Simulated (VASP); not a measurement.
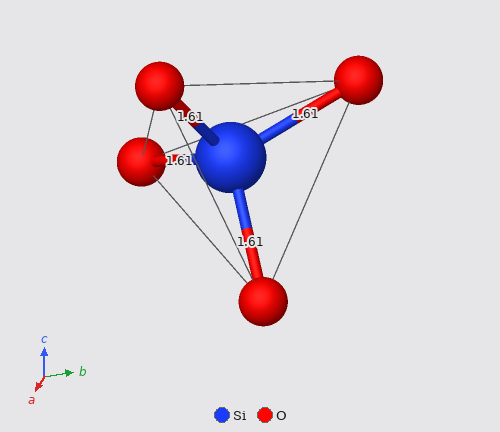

The SiO4 unit about Si in SiO2. Source: coordinates from a relaxation with VASP Kohn-Sham DFT of a periodic cell, LDA, VASP PAW LDA potentials, recommended (VASP 6.6.1).

SiO2, space group P3_221 (No. 154), a = 4.860 Å, b = 4.860 Å, c = 5.358 Å, α = 90.00°, β = 90.00°, γ = 120.00°

```tsv
site	Wyckoff	x	y	z
Si	3a	0.4633	0.0000	0.6667
O	6c	0.7217	0.1327	0.4439
```

> Compute the usual distortion measures of this polyhedron.

It is closest to the tetrahedron.

```json
{"measure": "mean bond length", "value": "1.612 Å"}
{"measure": "bond-length distortion index (Baur)", "value": "0.002"}
{"measure": "effective coordination number (Hoppe)", "value": "4.00"}
{"measure": "shape measure against the tetrahedron", "value": "0.02"}
{"measure": "shape measure against the see-saw", "value": "9.34"}
{"measure": "centre off the ligands' centroid by", "value": "0.00 Å"}
{"measure": "polyhedral volume", "value": "2.15 Å³"}
{"measure": "quadratic elongation", "value": "1.000"}
{"measure": "bond-angle variance", "value": "1.2 deg²"}
{"measure": "τ4", "value": "0.98"}
```

The LDA cell relaxation behind this (9 atoms in its input) took 5.5 min on 4 MPI ranks of Intel Xeon Platinum 8259CL (Skylake/Cascade Lake). Command: `mpirun -np 4 vasp_std > vasp.out`. The host was shared with other jobs, which can slow a run.
